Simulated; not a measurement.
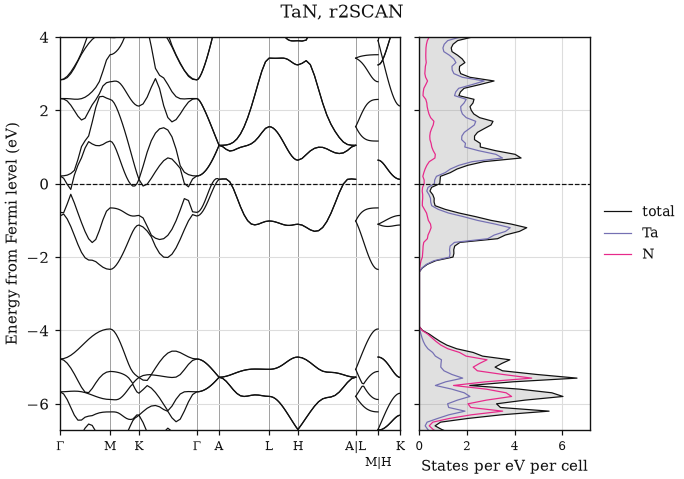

Band structure and density of states of TaN, space group P6_3mc, 4 atoms in the cell. DFT r2SCAN, scalar-relativistic, plane waves, PAW, no spin polarisation, 18×18×8 k mesh, Gaussian smearing of 0.1 eV. Energies are counted from the Fermi level. The partial curves are projected on Löwdin-orthogonalised atomic shells.

A metal: 3 bands cross the Fermi level along this path. The last band that the electron count would fill rises to 0.14 eV above the Fermi level between Γ and A, leaving holes there, and the next band dips to 0.16 eV below it between Γ and M, holding electrons: an overlap of 0.30 eV. At H the nearest levels lie 1.10 eV below and 0.64 eV above the Fermi level. The density of states at the Fermi level isn't well fixed here: it changes fast, and within 0.3 eV it runs from 0.44 to 1.3 per eV and cell.

Spin-orbit coupling is left out, which matters for Ta.

The r2SCAN single point behind this (4 atoms in its input) took 74 s on one thread of AMD EPYC 9R45 (Zen 5), with a peak memory of 0.87 GiB. The host was shared with other jobs. The program was a development build.
